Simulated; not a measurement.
Here is a crystal structure:

```
Ta N
1.0
     2.88448   -0.04447    0.05618
    -1.48075    2.63550   -0.02499
     0.05516    0.00351    2.80852
Ta N
1 1
Direct
  0.33333 0.66667 0.00000
  0.98445 0.99689 0.50644
```

Question: Interpret the file: composition, symmetry and coordination.

Answer: This is TaN. The atoms as placed leave only P1. It is a distorted form of a primitive hexagonal structure, space group P-6m2 (No. 187) within 0.25 Å: tungsten carbide (WC) type. Counting shared atoms by their share gives 1 Ta, 1 N, or 2 atoms. Each Ta is bonded to eight Ta and six N (2.81 to 3.02 Å to Ta, 2.10 to 2.26 Å to N). Each N atom is coordinated by six Ta in a distorted trigonal prismatic arrangement at 2.10 to 2.26 Å. The bonds build a three-dimensional framework.

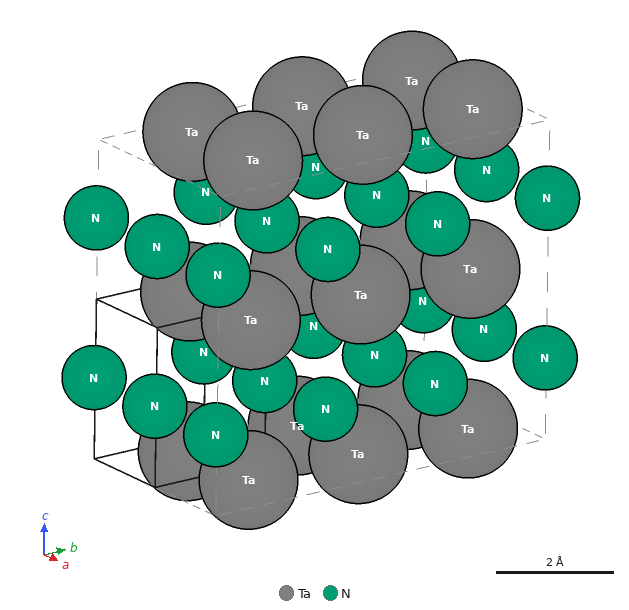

View slightly off an axis, drawn as a spheres-only model. The solid box is one unit cell, and 2×3×2 cells are shown.

Provenance: a structure as deposited in the Crystallography Open Database. The cell was then strained or its atoms displaced on purpose. The program was used for an electronic-structure calculation on it.

At this level of theory the cell isn't at rest (compressed, at 5 GPa and force components up to 0.8 eV/Å), so its distances can differ from those at equilibrium, the more so the softer the solid.

The PBEsol single point behind this (2 atoms in its input) took 20 s on one thread of Arm Neoverse V2, with a peak memory of 0.55 GiB. Command: `dft run input.yaml --threads 1 --pin off --max-ram 2560MiB --backend cpu --events-out ev --progress --plain --runs-dir out`. The host was shared with other jobs. The program was a development build.
